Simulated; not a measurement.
A series of calculations on WS2

### Relaxation

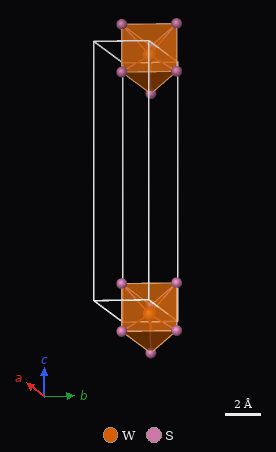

Starting structure of a crystal of WS₂ (set up in P-6m2). Style: polyhedral. Shown: the cell of the calculation, from a free direction.

Theory: DFT PBEsol, scalar-relativistic, plane waves, PAW.

The input:
```yaml
crystal:
  lattice:
    - [3.1835163552, 0.0, 0.0]
    - [-1.5917581776, 2.7570060369, 0.0]
    - [0.0, 0.0, 16.95057789]
  atoms:
    - { symbol: W, position: [0.33333333, 0.66666667, 0.0] }
    - { symbol: S, position: [0.66666667, 0.33333333, 0.90799949] }
    - { symbol: S, position: [0.66666667, 0.33333333, 0.09200051] }
basis:
  ecutwfc: 420
kpoints:
  mp_grid: { grid: [12, 12, 2] }
hamiltonian:
  xc: pbesol
scf:
  occupations: { method: gaussian, width: 0.02 }
output:
  forces: true
  stress: true
  eigenvalues: true
relax:
  adjacent_minimum: "off"
  f_tol: 0.005
  max_steps: 80
  cell: { stress_tol: 0.05 }
```

Launched with:
```bash
dft run input.yaml --threads 1 --pin off --max-ram 2560MiB --backend cpu --events-out ev --progress --plain --runs-dir out
```

### Where does the relaxation end?

The largest moves relative to the cell, 0.007 Å, are those of S2 and S3. S2 goes along −c. W stays in place. The volume changes by −2.3 %, with a = b 3.184 → 3.146 Å (−1.2 %), c 16.951 → 16.953 Å (0.0 %). Some distances before and after: W1–W1 3.184 → 3.146 Å, W1–S2 2.410 → 2.399 Å. The space group stays P-6m2 (No. 187). After 3 accepted moves (4 points after the start) the energy has fallen by 4.9 meV per atom. The largest force component goes from 0.13 to 0.002 eV/Å. The pressure goes from −1.08 to −0.01 GPa. At 1 point the geometry stayed and the basis and grid were re-selected for the new cell (energy shift of 0.1 meV per atom at most each time).

The end point in the same view:

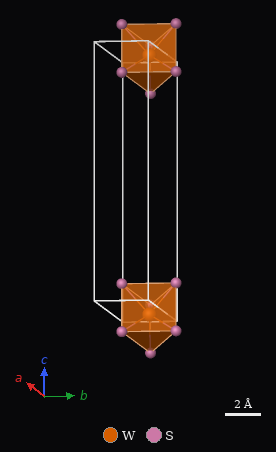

### Relaxation

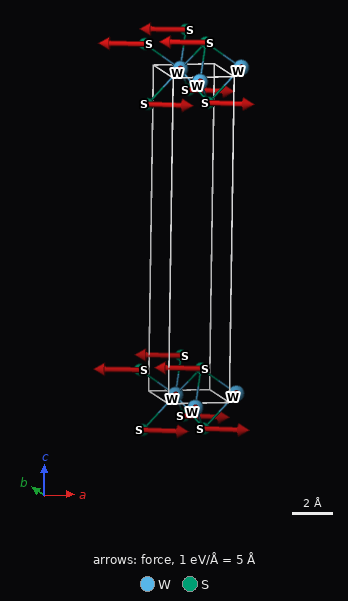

Starting geometry of solid WS$_{2}$ (set up in C2) with the computed forces as red arrows. The picture is a ball-and-stick view of the cell of the calculation, seen slightly off an axis.

Case: shear of c along a, cell held, atoms relaxed: +9.0 %.

Level of theory: DFT PBEsol, scalar-relativistic, plane waves, PAW. Set-up: plane-wave cutoff 420 eV; k-point mesh 12 × 12 × 2; occupations gaussian; smearing width 0.02 eV; no spin polarisation; atoms relaxed in a fixed cell; force threshold 0.008 eV/Å; at most 40 steps.

**Is this structure relaxed? If not, where do the atoms go?**

It isn't relaxed: the largest force vector, on S atoms, is 0.48 eV/Å. The atoms end up moving mostly along the starting forces (cosine between the two patterns 1.00). The energy falls by 22.7 meV per cell of the calculation in 2 geometry steps. Largest force component: 0.48 eV/Å at the start, 0.0074 eV/Å at the end. The largest moves, 0.047 Å, are those of S atoms. W stays in place. The cell doesn't change. Near-neighbour distances that change, for instance: S–W 2.430 → 2.399 Å, S–W 2.368 → 2.399 Å.

### Series

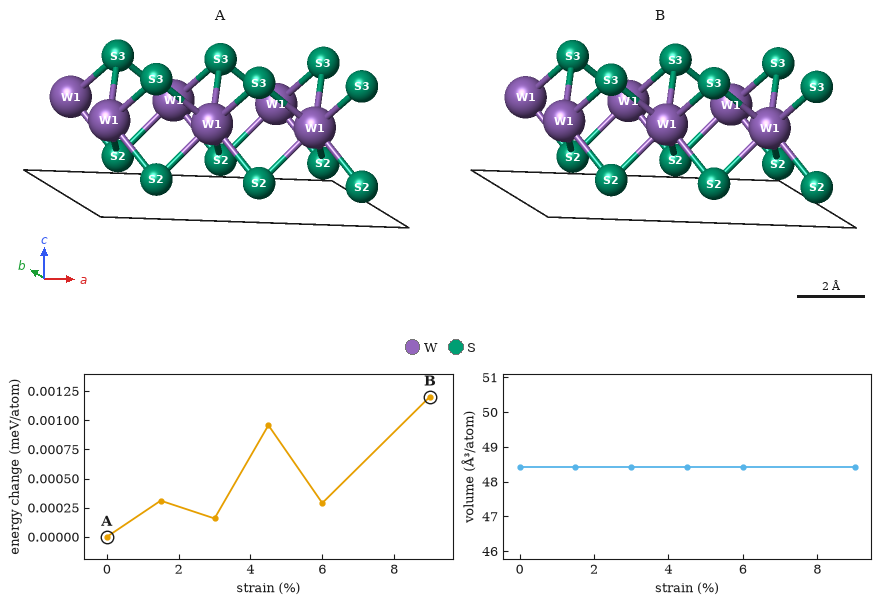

Members of a series of calculations on solid WS2 (set up in P-6m2), marked on the first curve. Style: ball-and-stick. Shown: the 3 × 2 repeat of the cell, outlined in the plane, without the vacuum, slightly off an axis.

The calculation used an electronic-structure code, DFT PBEsol, scalar-relativistic, plane waves, PAW. Set-up: plane-wave cutoff 420 eV; k-point mesh 12 × 12 × 2; occupations gaussian; smearing width 0.02 eV; no spin polarisation.

### Which kind of strain is it, and how does the structure respond?

Shear of c along a, cell held, atoms relaxed. A (strain 0.0 %): energy change 0.0 meV/atom, volume 48.43 Å³ per atom. B (strain 9.0 %): energy change 0.0 meV/atom, volume 48.43 Å³ per atom. The rest compares A with B. In the plane the drawn cell goes a 9.437 → 9.437 Å (0.0 %), b 6.292 → 6.292 Å (0.0 %). 

Wall time of the runs with 3 atoms in the input, where recorded: PBEsol single point, 6.7 s on one thread of Intel Xeon Platinum 8488C (Sapphire Rapids); PBEsol relaxation (5 runs), 18 to 26 s each on one thread of AMD EPYC 9R45 (Zen 5). This isn't a like-for-like benchmark. The hosts were shared, and the program was a development build.
